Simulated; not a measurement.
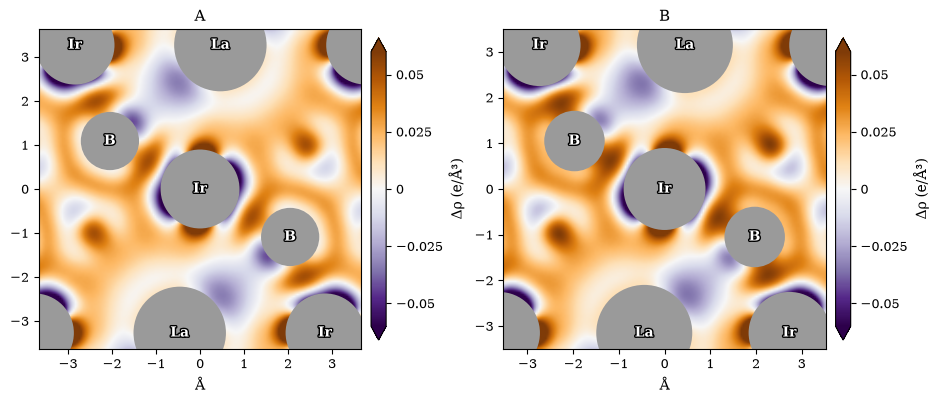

LaB$_{2}$Ir$_{3}$: deformation density on the (111) plane of the conventional cell at two volumes, with the same fractional coordinates and one colour scale. Grey discs cover the cores.

Space group P6/mmm.

Method: DFT PBE, scalar-relativistic, plane waves, PAW.

**How do the two volumes compare, and how does the bonding charge respond?**

A is the larger cell: A has 112 % of the volume of B.
- From B to A, B–Ir goes from 2.23 to 2.32 Å, and Δρ at its midpoint from +0.04 to +0.03 e/Å³.
- The pressure is 4 GPa in B and −18 GPa in A.
- The rearranged charge is 0.18 e an atom in B and 0.18 e in A.

Of two timed runs behind this (inputs of 6 atoms), the shorter took 31 s of wall time and the longer 33 s, on 2 threads of Arm Neoverse V1. The hosts were shared, and the program was a development build.
